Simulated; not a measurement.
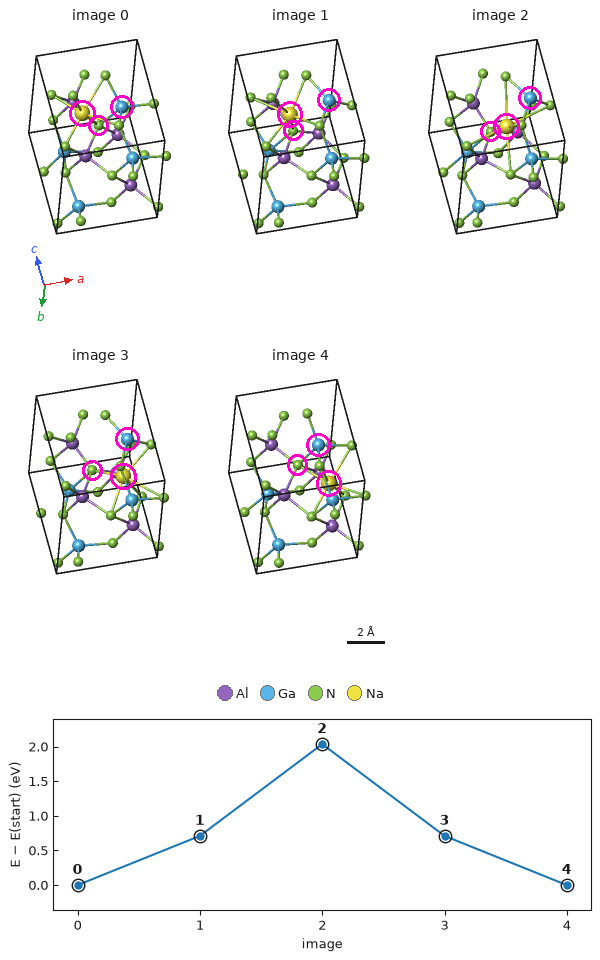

A search for the minimum-energy path of a defect cell of composition NaAl₄Ga₄N₈ (cell charge +1) (17 atoms in the cell) by the nudged elastic band. Images are numbered from 0 (start) to 4 (end). Style: ball-and-stick. Shown: the reduced simulation cell (origin moved), from a free direction. The atoms that move most are ringed. Lengths and directions refer to the drawn axes. Bonds to atoms that aren't drawn are left out.

The calculation used DFT PBE, scalar-relativistic, plane waves, PAW.

The input:
```yaml
crystal:
  lattice:
    - [1.5861104019, -2.7472238026, 5.1427755772]
    - [1.5861104019, -2.7472238026, -5.1427755772]
    - [3.1722208039, 5.4944476051, 0.0]
  atoms:
    - { symbol: Al, position: [1.0163049004, -0.0007524093, 0.5155257612] }
    - { symbol: Al, position: [0.4973588878, 0.503248513, 0.5005965628] }
    - { symbol: Al, position: [1.0004528976, 0.0123455928, -0.003365] }
    - { symbol: Al, position: [0.4843136797, 0.4962003162, -0.0033707058] }
    - { symbol: Ga, position: [0.9131053916, 0.3948863724, 0.3437282225] }
    - { symbol: Ga, position: [0.4488723885, 0.9306216209, 0.3437266202] }
    - { symbol: Ga, position: [0.906168312, 0.3986892201, 0.8048427244] }
    - { symbol: Ga, position: [0.4162956761, 0.9185148245, 0.8347949466] }
    - { symbol: "N", position: [0.7226316777, 0.6065264746, 0.3376547655] }
    - { symbol: "N", position: [0.231150009, 0.1150375869, 0.3376586695] }
    - { symbol: "N", position: [0.7189258245, 0.6103512723, 0.8292654455] }
    - { symbol: "N", position: [0.2276705156, 0.1129670527, 0.8406231912] }
    - { symbol: "N", position: [0.8281356069, 0.1712959349, 0.4994034372] }
    - { symbol: "N", position: [0.3093404516, 0.6879573519, 0.4972795742] }
    - { symbol: "N", position: [0.8139517779, 0.1925755027, -0.0009324113] }
    - { symbol: "N", position: [0.3065087341, 0.6851330441, -0.0009309032] }
    - { symbol: Na, position: [0.9887563014, 0.6751039035, 0.163834597] }
total_charge: 1
basis:
  ecutwfc: 420
  xc_grid: 2
kpoints:
  mp_grid: { grid: [2, 2, 2], shift: [0.5, 0.5, 0.5] }
hamiltonian:
  xc: pbe
scf:
  occupations: { method: gaussian, width: 0.02 }
output:
  forces: true
neb:
  images: 3
  f_tol: 0.05
  max_iterations: 70
  order_check: false
  final_atoms:
    - { symbol: Al, position: [0.9973480498, 0.003237675, 0.5005965628] }
    - { symbol: Al, position: [0.5162781705, 0.4992208607, 0.5155257612] }
    - { symbol: Al, position: [0.9842894071, -0.0038178976, -0.003365] }
    - { symbol: Al, position: [0.500428978, 0.5123156145, -0.0033707058] }
    - { symbol: Ga, position: [0.94884185, 0.4306228309, 0.3437282225] }
    - { symbol: Ga, position: [0.4131049993, 0.8948542317, 0.3437266202] }
    - { symbol: Ga, position: [0.9162801221, 0.4184992705, 0.8347949466] }
    - { symbol: Ga, position: [0.4061535042, 0.8986744124, 0.8048427244] }
    - { symbol: "N", position: [0.731128291, 0.6150230878, 0.3376547655] }
    - { symbol: "N", position: [0.2226210826, 0.1065086605, 0.3376586695] }
    - { symbol: "N", position: [0.7276561384, 0.6129526756, 0.8406231912] }
    - { symbol: "N", position: [0.2189141731, 0.110339621, 0.8292654455] }
    - { symbol: "N", position: [0.8093222223, 0.1879391226, 0.4972795742] }
    - { symbol: "N", position: [0.3281075023, 0.6712678303, 0.4994034372] }
    - { symbol: "N", position: [0.806492086, 0.1851158108, -0.0009324113] }
    - { symbol: "N", position: [0.3139360527, 0.6925603626, -0.0009309032] }
    - { symbol: Na, position: [1.4887306934, 1.1750782956, 0.163834597] }
```

Command:
```bash
dft run input.yaml --threads 4 --pin off --max-ram 8192MiB --backend cpu --events-out ev --progress --plain --runs-dir out
```

**What happens along the path, and what is the barrier?**

The barrier is about 2.04 eV in both directions, with image 2 at the top; the ends have the same energy. The Na atom travels furthest, 3.17 Å from end to end, along [1 1 0], on a path that bends up to 0.21 Å away from the straight line. At the highest image its nearest neighbour (N) is 1.97 Å away, against 2.12 Å at the start, and the surrounding atoms stand up to 1.01 Å off the mean of their end positions. The band is converged.

Limits of the set-up: the periodic images lie only 6.0 Å apart, so the values are limited by the cell's size; the cell is charged, on a uniform background, and energies carry no finite-size correction.

The run took 89 s on 4 threads of Intel(R) Xeon(R) Platinum 8488C (Sapphire Rapids), with other jobs on the host, peak memory 0.84 GiB.
